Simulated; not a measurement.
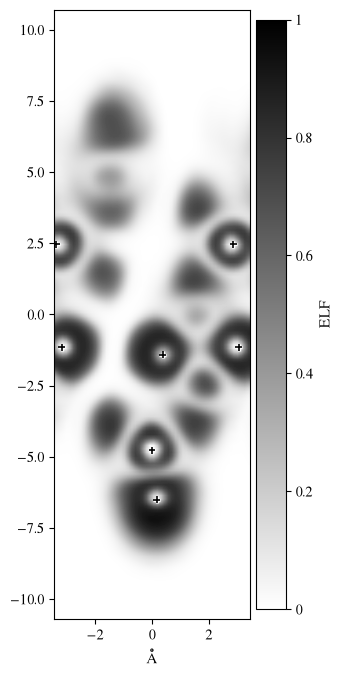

The ELF on a plane through atoms (crosses mark nuclei in the plane).

Method: DFT PBEsol, scalar-relativistic, plane waves, PAW.

Candidates:
A. HfSi, a = 6.82 Å, b = 3.76 Å, c = 5.20 Å, α = 90.00°, β = 90.00°, γ = 90.00°. Space group Pnma; a generated structure, not necessarily the stable one; built by placing these elements on a known structure type.
B. TaRu, a = 3.02 Å, b = 3.02 Å, c = 3.39 Å, α = 90.00°, β = 90.00°, γ = 90.00°. Space group P4/mmm; computed without spin polarisation.
C. WN$_{2}$ (slab), a = 2.99 Å, b = 5.44 Å, c = 27.44 Å, α = 90.00°, β = 90.00°, γ = 90.00°. 

Which system is this?

Answer. Candidate C: WN$_{2}$ on the (110) plane of the calculation cell, a cut from vacuum to vacuum, which holds N and W. W–N (1.75 Å): the ELF peaks at about 0.80 in the valence shell of N, 0.5 Å from its nucleus, and is about 0.45 at the midpoint.

Time and hardware: 3 timed runs behind this (inputs of 2 to 15 atoms) took 1.5 s to 9.8 min of wall time each, on 4 to 8 threads of Arm Neoverse V1 or Arm Neoverse V2. The hosts were shared, and the program was a development build.
